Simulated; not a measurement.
**Cu3N: one candidate structure**

Where does Cu3N go from the start given, structure reported for this formula (Pm-3m, No. 221)?

Computed with an electronic-structure code (DFT PBE, scalar-relativistic, plane waves, PAW, unless a step's input says otherwise).

## (1) Starting point

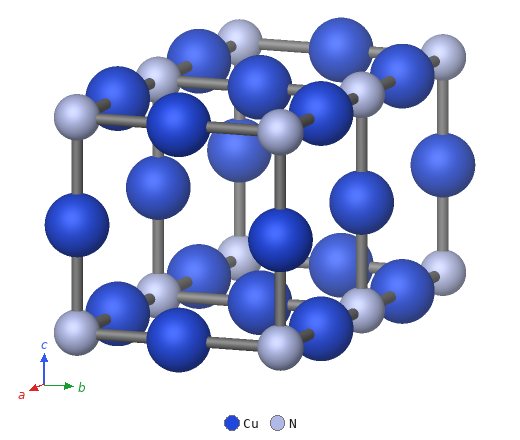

The starting structure, seen slightly off an axis (copper blue, nitrogen light blue). 2×1×1 cells are drawn. Atoms on the faces are drawn again on the opposite ones.

As a file:

```cif
data_structure
_symmetry_space_group_name_H-M 'Pm-3m'
_symmetry_Int_Tables_number 221
_cell_length_a 3.8140
_cell_length_b 3.8140
_cell_length_c 3.8140
_cell_angle_alpha 90.000
_cell_angle_beta 90.000
_cell_angle_gamma 90.000
_cell_volume 55.48
loop_
_atom_site_label
_atom_site_type_symbol
_atom_site_symmetry_multiplicity
_atom_site_Wyckoff_symbol
_atom_site_fract_x
_atom_site_fract_y
_atom_site_fract_z
_atom_site_occupancy
Cu1 Cu 3 d 0.50000 0.00000 0.00000 1
N1 N 1 a 0.00000 0.00000 0.00000 1
```

## (2) A first look at the start

input.yaml

```yaml
crystal:
  lattice:
    - [3.814, 0.0, 0.0]
    - [0.0, 3.814, 0.0]
    - [0.0, 0.0, 3.814]
  atoms:
    - { symbol: Cu, position: [0.5, 0.0, 0.0], spin: 1.0 }
    - { symbol: Cu, position: [0.0, 0.5, 0.0], spin: 1.0 }
    - { symbol: Cu, position: [0.0, 0.0, 0.5], spin: 1.0 }
    - { symbol: "N", position: [0.0, 0.0, 0.0] }
basis:
  ecutwfc: 420
kpoints:
  mp_grid: { grid: [6, 6, 6] }
hamiltonian:
  xc: pbe
scf:
  occupations: { method: gaussian, width: 0.1 }
  lower_state_search: "off"
output:
  forces: true
  stress: true
  eigenvalues: true
  populations: true
magnetization:
  spin_polarized: true
```

Launch:

```
$ dft run input.yaml --threads 1 --pin off --max-ram 2560MiB --backend cpu --events-out ev --progress --plain --runs-dir out
```

Output, cut to the lines that bear on the results:

```text
[...]
SCF converged after 17 iterations
Magnetization: 0.0000 μB (31.0000 up, 31.0000 down)
Absolute magnetization: 0.0000 μB (∫|ρ↑−ρ↓|, with the PAW one-centre terms)
Spin contamination: 0.0000 ħ² per cell (⟨S²⟩ above its minimum at these occupations)
Per-site moments (μB) at R_I (Å): [(-5.892393700247882e-7, 0.7866375000000001), (-5.892393693622454e-7, 0.7866375000000001), (-5.892393701662684e-7, 0.7866375000000001), (-9.912374716518018e-7, 0.7866375000000001)]
Free energy (F): -20258.323663 eV
[...]
E sigma→0 (E₀):  -20258.323306 eV
Entropy (-TS):   -0.000715 eV (-0.179 meV/atom)
Fermi energy:    11.276428 eV
[...]
--- Forces (eV/Å), atoms counted from 1 ---
  atom   1  Cu     0.00000000    -0.00000000     0.00000000
  atom   2  Cu     0.00000000     0.00000000     0.00000000
  atom   3  Cu     0.00000000    -0.00000000     0.00000000
  atom   4  N     -0.00000000     0.00000000     0.00000000
[...]
--- Stress (GPa, compression-positive) ---
        1.374772      -0.000000       0.000000
       -0.000000       1.374772       0.000000
       -0.000000       0.000000       1.374772
  P = ⅓ Tr σ = 1.3748 GPa (13.748 kbar)
--- Band table (eV; the first three rows and the last of 40) ---
[...]
--- Löwdin populations: 4 sites ---
  site symbol       q [e]    m [muB]
     0     Cu     18.4961     0.0000
     1     Cu     18.4961     0.0000
     2     Cu     18.4961     0.0000
     3      N      6.1937    -0.0000
  spilling = 0.005131 (of n_electrons = 62.000000)
```

Run time: 5.9 s. Hardware: 1 thread of INTEL XEON PLATINUM 8581C at 2.10GHz (Emerald Rapids), shared host; peak memory 0.41 GiB.

By site:

| atom | Löwdin electrons |
| --- | --- |
| Cu1 | 18.50 |
| Cu2 | 18.50 |
| Cu3 | 18.50 |
| N4 | 6.19 |

The Löwdin counts miss 0.32 of the 62 electrons, which the atomic orbitals do not span, so they are no charges.

Read-out: pressure 1.4 GPa, largest force 0.00 eV/Å, gap on this mesh 0.18 eV. The gap decides the next run's mesh: 10×10×10 points and a smearing of 0.01 eV.

## (3) Full relaxation

input.yaml

```yaml
crystal:
  lattice:
    - [3.814, 0.0, 0.0]
    - [0.0, 3.814, 0.0]
    - [0.0, 0.0, 3.814]
  atoms:
    - { symbol: Cu, position: [0.5, 0.0, 0.0] }
    - { symbol: Cu, position: [0.0, 0.5, 0.0] }
    - { symbol: Cu, position: [0.0, 0.0, 0.5] }
    - { symbol: "N", position: [0.0, 0.0, 0.0] }
basis:
  ecutwfc: 420
kpoints:
  mp_grid: { grid: [10, 10, 10] }
hamiltonian:
  xc: pbe
scf:
  occupations: { method: gaussian, width: 0.01 }
output:
  forces: true
  stress: true
  eigenvalues: true
  write_density: true
  write_potential: true
  elf: true
  volumetric_format: npy
relax:
  adjacent_minimum: "off"
  f_tol: 0.01
  max_steps: 80
  cell: { stress_tol: 0.05 }
```

Launch:

```
$ dft run input.yaml --threads 1 --pin off --max-ram 2560MiB --backend cpu --events-out ev --progress --plain --runs-dir out
```

Output:

```text
Warning: RAYON_NUM_THREADS=1 ignored (pool sized by the plan → 1); use --threads N
Engine: dft, x86_64-unknown-linux-gnu
Pseudopotentials: kind: paw
Pseudopotential: Cu, paw, valence charge 19, recommended cutoff 420 eV (normal), Cu.paw
Pseudopotential: N, paw, valence charge 5, recommended cutoff 420 eV (normal), N.paw
Functional definition: PBE
  parameter kappa = 0.804
  parameter beta = 0.06672455060314922
  exchange = pbe_x(kappa = kappa, mu = beta*pi^2/3)
  correlation = pbe_c(beta = beta)
Crystal: 4 atoms, lattice volume = 55.481 Å³
Basis set: ecut = 420 eV, 1045 PW (Γ), exchange–correlation on 54×54×54 points (8 copies of the dense FFT grid, shifted against one another)
Bands: 38, of which v1, the nominal top of the filled ones, is band 31 counted from 1 (30 counted from 0)
Symmetry: 48 space group operations
Space group: Pm-3m (ITA 221), of the structure as read, at distance tolerance 3.8e-5 Å
k-points: 56 of 1000
Non-local potential: Cu, projectors of the file, l = 0: 3, l = 1: 2, l = 2: 3, l = 3: 1
Non-local potential: N, projectors of the file, l = 0: 2, l = 1: 2, l = 2: 1
PAW form: soft (Blöchl's): semilocal exchange-correlation on the pseudo side does not see the compensation charge
PAW one-centre angular grid: Cu, 590 points (default); XC on 64 Gauss nodes
PAW one-centre angular grid: N, 110 points (default); XC on 64 Gauss nodes
Initial density: superposition of atomic densities (neutral atoms: chi_scale 0, normalization atom), corrected by the library's trained network
Initial wavefunctions: pseudopotential atomic-orbital guess
Functional: x = pbe(κ = 0.804, μ = 0.2195149727645171), c = pbe(β = 0.06672455060314922)
SCF iter   1: F=—  HF=-20258.332411 eV  |F-HF|=—  |Δ(HF+E_count)|=         —  Δρ=3.40e-3  dr2=3.18e-3  ethr=1.77e-3  ⟨swp⟩=5.3  Hψ=7360  notcnv=0
preconditioner: auto → Resta (q_TF=auto, 2.779 Å⁻¹)  ε∞=11.1  [insulator: Δε(μ)=0.200 eV  Ē_g=9.680 eV  σ=0.010 eV  W_gap=1.00  n_scr=18 (ndim 8)  ℏωp=30.7 eV  f_vac=0.125  D(μ)=0.00/eV (n_scr^D=0)  ε∞_Penn≈11.1]
SCF iter   2: F=—  HF=-20258.332731 eV  |F-HF|=—  |Δ(HF+E_count)|=   3.20e-4  Δρ=1.81e-3  dr2=6.79e-4  ethr=5.13e-6  ⟨swp⟩=2.1  Hψ=4047  notcnv=0  defer=112
SCF iter   3: F=—  HF=-20258.332610 eV  |F-HF|=—  |Δ(HF+E_count)|=   1.22e-4  Δρ=1.12e-3  dr2=3.85e-4  ethr=1.09e-6  ⟨swp⟩=2.0  Hψ=3864  notcnv=0  defer=112
SCF iter   4: F=—  HF=-20258.332617 eV  |F-HF|=—  |Δ(HF+E_count)|=   7.64e-6  Δρ=4.46e-4  dr2=5.51e-5  ethr=6.21e-7  ⟨swp⟩=2.2  Hψ=2548  notcnv=0  defer=112
SCF iter   5: F=—  HF=-20258.332594 eV  |F-HF|=—  |Δ(HF+E_count)|=   2.30e-5  Δρ=1.56e-4  dr2=8.68e-6  ethr=8.88e-8  ⟨swp⟩=2.1  Hψ=2858  notcnv=0  defer=112
SCF iter   6: F=—  HF=-20258.332600 eV  |F-HF|=—  |Δ(HF+E_count)|=   5.81e-6  Δρ=3.71e-5  dr2=8.19e-7  ethr=1.40e-8  ⟨swp⟩=2.1  Hψ=2769  notcnv=0  defer=112
SCF iter   7: F=—  HF=-20258.332601 eV  |F-HF|=—  |Δ(HF+E_count)|=   8.86e-7  Δρ=1.82e-5  dr2=1.56e-7  ethr=1.32e-9  ⟨swp⟩=2.0  Hψ=2772  notcnv=0  defer=112
SCF iter   8: F=-20258.332601 eV  HF=-20258.332601 eV  |F-HF|=1.01e-8  |Δ(HF+E_count)|=   1.77e-7  Δρ=2.65e-6  dr2=6.88e-9  ethr=1.61e-10  ⟨swp⟩=11.3  Hψ=14125  notcnv=0
SCF 1 converged in 8 iterations: F = -20258.332601 eV  dr2 = 6.88e-9
relax step   1: F+E_penalty+E_count = -20258.33260103 eV  Δ(F+E_penalty+E_count) = +0.000e0 eV  max|allowed force component| = 3.185e-29 eV/Å  Δτ_max = 0.0000 Å  P = +1.250 GPa  Ω = 55.481 Å³  (8 SCF iters, dr2 threshold 1.00e-7 eV, accepted)
Crystal: 4 atoms, lattice volume = 55.727 Å³
Initial density: handed on by an earlier stage of this run
Initial wavefunctions: those handed on with the density
iter 1 solved again at ethr=1.54e-6 eV; its pass at ethr=3.10e-3 eV (dr2=9.52e-4 eV) is discarded
SCF iter   1: F=—  HF=-20258.333942 eV  |F-HF|=—  |Δ(HF+E_count)|=         —  Δρ=1.47e-3  dr2=8.90e-4  ethr=1.54e-6  ⟨swp⟩=2.7  Hψ=8531  notcnv=0
preconditioner: auto → Resta (q_TF=auto, 2.777 Å⁻¹)  ε∞=11.1  [insulator: Δε(μ)=0.210 eV  Ē_g=9.642 eV  σ=0.010 eV  W_gap=1.00  n_scr=18 (ndim 8)  ℏωp=30.7 eV  f_vac=0.123  D(μ)=0.00/eV (n_scr^D=0)  ε∞_Penn≈11.1]
SCF iter   2: F=—  HF=-20258.333841 eV  |F-HF|=—  |Δ(HF+E_count)|=   1.02e-4  Δρ=8.43e-4  dr2=1.71e-4  ethr=1.43e-6  ⟨swp⟩=2.0  Hψ=3519  notcnv=0
SCF iter   3: F=—  HF=-20258.333730 eV  |F-HF|=—  |Δ(HF+E_count)|=   1.10e-4  Δρ=2.39e-4  dr2=2.97e-5  ethr=2.75e-7  ⟨swp⟩=2.7  Hψ=3943  notcnv=0
SCF iter   4: F=—  HF=-20258.333724 eV  |F-HF|=—  |Δ(HF+E_count)|=   6.72e-6  Δρ=6.41e-5  dr2=1.31e-6  ethr=4.79e-8  ⟨swp⟩=2.3  Hψ=2769  notcnv=0
SCF iter   5: F=—  HF=-20258.333725 eV  |F-HF|=—  |Δ(HF+E_count)|=   1.43e-6  Δρ=5.65e-5  dr2=6.44e-7  ethr=6.45e-10  ⟨swp⟩=9.5  Hψ=17207  notcnv=0
SCF iter   6: F=-20258.333725 eV  HF=-20258.333725 eV  |F-HF|=4.17e-9  |Δ(HF+E_count)|=   3.45e-7  Δρ=6.23e-6  dr2=8.07e-9  ethr=6.45e-10  ⟨swp⟩=8.9  Hψ=14098  notcnv=0
SCF 2 converged in 6 iterations: F = -20258.333725 eV  dr2 = 8.07e-9
relax step   2: F+E_penalty+E_count = -20258.33372534 eV  Δ(F+E_penalty+E_count) = -1.124e-3 eV  max|allowed force component| = 3.918e-29 eV/Å  Δτ_max = 0.0000 Å  P = +0.706 GPa  Ω = 55.727 Å³  energy of the carried Pulay correction = -3.783e-4 eV  (6 SCF iters, dr2 threshold 4.00e-7 eV, accepted)
Crystal: 4 atoms, lattice volume = 56.050 Å³
iter 1 solved again at ethr=2.62e-6 eV; its pass at ethr=3.10e-3 eV (dr2=1.63e-3 eV) is discarded
SCF iter   1: F=—  HF=-20258.334307 eV  |F-HF|=—  |Δ(HF+E_count)|=         —  Δρ=1.91e-3  dr2=1.51e-3  ethr=2.62e-6  ⟨swp⟩=2.5  Hψ=8736  notcnv=0
preconditioner: auto → Resta (q_TF=auto, 2.775 Å⁻¹)  ε∞=11.1  [insulator: Δε(μ)=0.231 eV  Ē_g=9.602 eV  σ=0.010 eV  W_gap=1.00  n_scr=18 (ndim 8)  ℏωp=30.6 eV  f_vac=0.129  D(μ)=0.00/eV (n_scr^D=0)  ε∞_Penn≈11.1]
SCF iter   2: F=—  HF=-20258.334141 eV  |F-HF|=—  |Δ(HF+E_count)|=   1.66e-4  Δρ=1.10e-3  dr2=2.92e-4  ethr=2.43e-6  ⟨swp⟩=2.0  Hψ=3518  notcnv=0
SCF iter   3: F=—  HF=-20258.334003 eV  |F-HF|=—  |Δ(HF+E_count)|=   1.38e-4  Δρ=3.12e-4  dr2=5.05e-5  ethr=4.71e-7  ⟨swp⟩=2.5  Hψ=3845  notcnv=0
SCF iter   4: F=—  HF=-20258.333950 eV  |F-HF|=—  |Δ(HF+E_count)|=   5.31e-5  Δρ=8.36e-5  dr2=2.25e-6  ethr=8.15e-8  ⟨swp⟩=2.3  Hψ=2798  notcnv=0
SCF iter   5: F=—  HF=-20258.333952 eV  |F-HF|=—  |Δ(HF+E_count)|=   2.46e-6  Δρ=7.55e-5  dr2=1.15e-6  ethr=6.45e-10  ⟨swp⟩=9.7  Hψ=17459  notcnv=0
SCF iter   6: F=-20258.333953 eV  HF=-20258.333953 eV  |F-HF|=1.18e-8  |Δ(HF+E_count)|=   6.46e-7  Δρ=8.82e-6  dr2=1.56e-8  ethr=6.45e-10  ⟨swp⟩=6.0  Hψ=13806  notcnv=0
SCF 3 converged in 6 iterations: F = -20258.333953 eV  dr2 = 1.56e-8
relax step   3: F+E_penalty+E_count = -20258.33395263 eV  Δ(F+E_penalty+E_count) = -2.273e-4 eV  max|allowed force component| = 1.486e-29 eV/Å  Δτ_max = 0.0000 Å  P = +0.013 GPa  Ω = 56.050 Å³  energy of the carried Pulay correction = -8.715e-4 eV  (6 SCF iters, dr2 threshold 4.00e-7 eV, accepted)
Initial wavefunctions: pseudopotential atomic-orbital guess (no wavefunctions were taken with the density)
iter 1 solved again at ethr=3.92e-8 eV; its pass at ethr=3.10e-3 eV (dr2=2.43e-5 eV) is discarded
SCF iter   1: F=—  HF=-20258.334004 eV  |F-HF|=—  |Δ(HF+E_count)|=         —  Δρ=3.05e-4  dr2=1.52e-6  ethr=3.92e-8  ⟨swp⟩=3.4  Hψ=13528  notcnv=0
preconditioner: auto → Resta (q_TF=auto, 2.775 Å⁻¹)  ε∞=11.2  [insulator: Δε(μ)=0.223 eV  Ē_g=9.592 eV  σ=0.010 eV  W_gap=1.00  n_scr=18 (ndim 8)  ℏωp=30.6 eV  f_vac=0.129  D(μ)=0.00/eV (n_scr^D=0)  ε∞_Penn≈11.2]
SCF iter   2: F=—  HF=-20258.334598 eV  |F-HF|=—  |Δ(HF+E_count)|=   5.94e-4  Δρ=1.55e-4  dr2=3.30e-7  ethr=2.45e-9  ⟨swp⟩=2.1  Hψ=3285  notcnv=0
SCF iter   3: F=—  HF=-20258.334813 eV  |F-HF|=—  |Δ(HF+E_count)|=   2.14e-4  Δρ=2.38e-5  dr2=3.13e-8  ethr=5.32e-10  ⟨swp⟩=2.0  Hψ=3096  notcnv=0
SCF iter   4: F=—  HF=-20258.334817 eV  |F-HF|=—  |Δ(HF+E_count)|=   4.25e-6  Δρ=1.20e-5  dr2=3.93e-8  ethr=5.06e-11  ⟨swp⟩=2.0  Hψ=3730  notcnv=0
SCF iter   5: F=—  HF=-20258.334817 eV  |F-HF|=—  |Δ(HF+E_count)|=   1.52e-7  Δρ=1.58e-6  dr2=1.09e-9  ethr=5.06e-11  ⟨swp⟩=2.0  Hψ=2966  notcnv=0
SCF iter   6: F=—  HF=-20258.334817 eV  |F-HF|=—  |Δ(HF+E_count)|=   1.28e-8  Δρ=6.25e-7  dr2=4.65e-10  ethr=1.77e-12  ⟨swp⟩=2.1  Hψ=2958  notcnv=0
SCF iter   7: F=—  HF=-20258.334817 eV  |F-HF|=—  |Δ(HF+E_count)|=  4.98e-10  Δρ=5.70e-7  dr2=1.09e-10  ethr=1.00e-12  ⟨swp⟩=2.0  Hψ=2860  notcnv=0
SCF iter   8: F=-20258.334817 eV  HF=-20258.334817 eV  |F-HF|=7.28e-12  |Δ(HF+E_count)|=  2.91e-11  Δρ=6.86e-8  dr2=2.22e-12  ethr=1.00e-12  ⟨swp⟩=5.1  Hψ=9020  notcnv=0
SCF 4 converged in 8 iterations: F = -20258.334817 eV  dr2 = 2.22e-12
relax step   4: F+E_penalty+E_count = -20258.33481704 eV  Δ(F+E_penalty+E_count) = -8.644e-4 eV  max|allowed force component| = 4.487e-30 eV/Å  Δτ_max = 0.0000 Å  P = +0.028 GPa  Ω = 56.050 Å³  stress off target by 2.76e-2 GPa  SCF on the basis re-selected at this cell (its energy is not comparable with the rows above)  (8 SCF iters)
basis re-selected at this cell: Δ(F+E_penalty+E_count) = -8.644e-4 eV, ΔP = +0.015 GPa vs the last step (what re-selecting the basis moved, of the pressure what is left beyond the Pulay correction that the steps carried, after the strain that the cell walked since its last selection, with what the two solves' SCF thresholds leave and, on support functions, any second-order correction that the steps lacked; it is no measure of the basis error at this ecutwfc). This SCF's stress stands 2.76e-2 GPa from its target on what of the cell is left free (relax.cell.stress_tol is 5.00e-2 GPa) and its largest allowed force component is 4.49e-30 eV/Å (relax.f_tol is 1.00e-2 eV/Å): within both
SCF converged after 8 iterations
Free energy (F): -20258.334817 eV
Harris-Foulkes:  -20258.334817 eV  (|F-HF|=7.28e-12)
Internal energy: -20258.334817 eV  (E = F + TS)
E sigma→0 (E₀):  -20258.334817 eV
Fermi energy:    11.114167 eV
--- Per-component energies (eV) ---
  E_band       = -1397.707767
  E_kinetic    = 1027.276669
  E_local      = -15499.893792  (includes V_loc(G=0)·N_el)
  E_nonlocal   = 1226.318658
  E_hartree    = 6827.772449
  E_xc         = -324.917026
  E_vxc        = -417.953770  (∫ρ·V_xc dr)
  E_paw        = -5123.931301  (= ΣΔE_a)
  E_vpaw       = -1389.001315  (= ΣTr[D̂ρ^β])
  E_aug_tail   = 0.000943  (compensation charges beyond the density's cutoff)
  E_ewald      = -8390.961417
  E_smearing   = -0.000000  (= −TS)
  E_closure    = -0.000000  (closes the sum)
  Σ components = -20258.334817   (vs F -20258.334817, Δ=0.00e0)
--- Forces (eV/Å), atoms counted from 1 ---
  atom   1  Cu    -0.00000000     0.00000000     0.00000000
  atom   2  Cu     0.00000000    -0.00000000     0.00000000
  atom   3  Cu    -0.00000000    -0.00000000     0.00000000
  atom   4  N     -0.00000000    -0.00000000    -0.00000000
  max |Σ_I F_I| component: 7.30e-30 eV/Å
--- Stress (GPa, compression-positive) ---
        0.027614      -0.000000       0.000000
       -0.000000       0.027614       0.000000
        0.000000       0.000000       0.027614
  P = ⅓ Tr σ = 0.0276 GPa (0.276 kbar)
--- Band table (eV; the first three rows and the last of 56) ---
  k-point 0: bands = ["-101.5291", "-101.5229", "-101.5229", "-59.1068", "-59.1068", "-59.1068", "-58.8175", "-58.8175", "-58.8175", "-58.8140", "-58.8140", "-58.8140", "-5.7826", "5.8054", "6.2550", "6.2550", "6.2550", "7.2029", "7.2029", "7.2029", "7.6109", "7.6109", "8.5127", "8.5127", "8.7080", "8.7080", "8.7080", "9.2225", "9.2225", "9.2225", "9.2707", "11.9728", "16.2176", "16.2176", "17.5563", "17.5563", "17.5563", "23.1178"]
  k-point 1: bands = ["-101.5290", "-101.5231", "-101.5229", "-59.1068", "-59.1068", "-59.1067", "-58.8177", "-58.8175", "-58.8175", "-58.8142", "-58.8142", "-58.8141", "-5.7464", "5.6489", "6.1161", "6.1449", "6.1449", "7.2132", "7.3115", "7.3115", "7.6187", "7.6528", "8.5136", "8.6647", "8.6973", "8.7089", "8.7089", "9.2226", "9.2462", "9.2497", "9.2497", "12.0894", "15.7154", "16.2771", "17.6039", "17.6039", "18.1267", "22.5138"]
  k-point 2: bands = ["-101.5286", "-101.5235", "-101.5230", "-59.1066", "-59.1066", "-59.1065", "-58.8181", "-58.8173", "-58.8173", "-58.8145", "-58.8145", "-58.8141", "-5.6484", "4.9786", "5.9306", "5.9306", "6.2495", "7.2410", "7.5147", "7.5147", "7.6241", "7.7712", "8.5155", "8.6685", "8.7114", "8.7114", "8.8334", "9.1746", "9.2227", "9.3316", "9.3316", "12.3499", "14.9968", "16.4611", "17.7359", "17.7359", "19.1626", "21.3048"]
  k-point 55: bands = ["-101.5250", "-101.5250", "-101.5250", "-59.1417", "-59.0876", "-59.0876", "-58.8320", "-58.8320", "-58.8320", "-58.8012", "-58.8012", "-58.8012", "-4.5040", "3.3111", "3.3111", "3.3111", "7.4639", "8.0558", "8.0558", "8.0558", "8.0873", "8.0873", "8.0873", "8.8975", "8.8975", "9.1854", "9.1854", "9.1854", "11.0030", "11.0030", "11.0030", "11.8266", "11.8266", "11.8266", "17.1509", "18.9151", "18.9151", "18.9151"]
--- Relaxed structure (3 steps of the walk, 3 accepted, 1 SCFs on fresh bases) ---
  F+E_penalty+E_count = -20258.33481704 eV   max|allowed force component| = 4.487e-30 eV/Å   (the final SCF, on the basis selected at the relaxed cell)
  cell:  # Å, volume = 56.0503 Å³
    - [3.827008388649262, -4.81482486096809e-35, 8.024708101613482e-35]
    - [-4.81482486096809e-35, 3.827008388649262, 0.0]
    - [1.6049416203226964e-34, 0.0, 3.827008388649262]
  atoms:
    - { symbol: Cu, position: [0.5, 4.931282017836976e-38, 5.75316235398186e-38] }
    - { symbol: Cu, position: [1.9725128065272444e-37, 0.5, 5.753162353216282e-38] }
    - { symbol: Cu, position: [3.287521344492723e-37, -4.1094016809759e-37, 0.5] }
    - { symbol: N, position: [-1.9725128070821805e-37, 4.931282017215093e-38, -4.1094016809507847e-38] }
```

Wall time 21 s (1 thread of INTEL XEON PLATINUM 8581C at 2.10GHz (Emerald Rapids), shared host); peak memory 0.44 GiB.

Step by step:

| step | energy from step 1 (eV/cell) | largest force component (eV/Å) | pressure (GPa) | volume (Å³) |
| --- | --- | --- | --- | --- |
| 1 | 0.0000 | 0.0000 | 1.25 | 55.48 |
| 2 | -0.0011 | 0.0000 | 0.71 | 55.73 |
| 3 | -0.0014 | 0.0000 | 0.01 | 56.05 |
| 4 | -0.0022 | 0.0000 | 0.03 | 56.05 |

Step 1 is the start. Step 4 repeats the geometry before it on a plane-wave basis chosen anew for that cell, so its energy need not be comparable with the rows above.

|  | before | after | change |
| --- | --- | --- | --- |
| a (Å) | 3.814 | 3.827 | +0.3 % |
| b (Å) | 3.814 | 3.827 | +0.3 % |
| c (Å) | 3.814 | 3.827 | +0.3 % |
| volume (Å³/atom) | 13.87 | 14.01 | +1.0 % |
| shortest distance (Å) | 1.907 | 1.914 | +0.3 % |
| space group (0.01 Å) | Pm-3m | Pm-3m | same |

Forces and stress were held to the start's 48 operations: a distortion of lower symmetry was not tested.

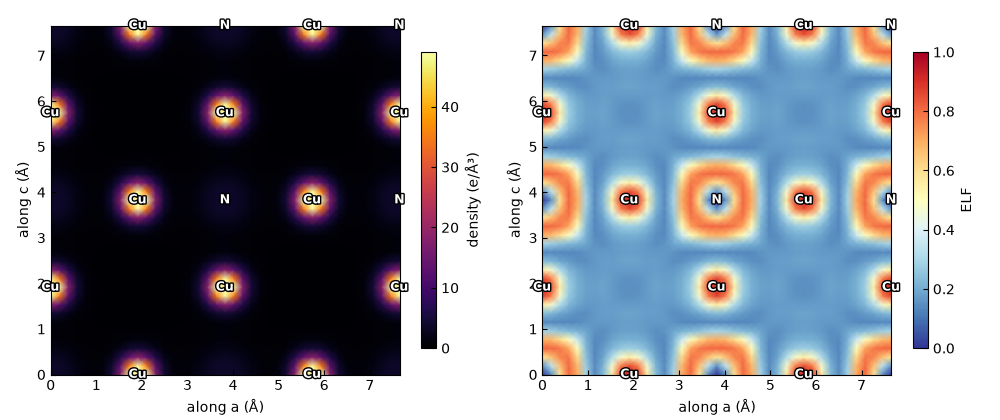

Density (left) and ELF (right) in a lattice plane of the grid's cell (edges 3.83 and 3.83 Å, at 0.000 of the third edge), which holds Cu and N. Only atoms in the plane are labelled; the density scale stops at 49.06 e/Å³. Both are smooth fields of the valence electrons: close to the nuclei they are not physical.

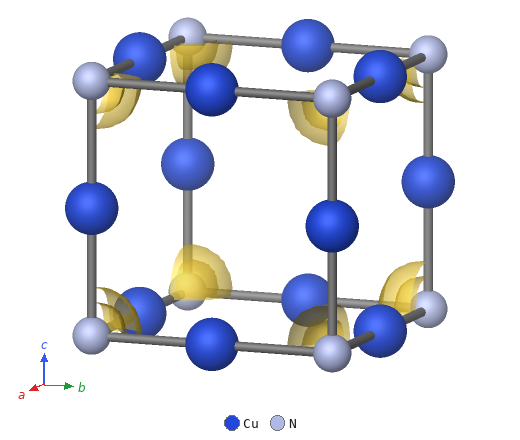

Surface of ELF = 0.75, drawn in one cell.

Maxima of ELF outside the ion cores: 0.81 in the shell around N, 0.6 Å from N.

[end of part 1 of 2]
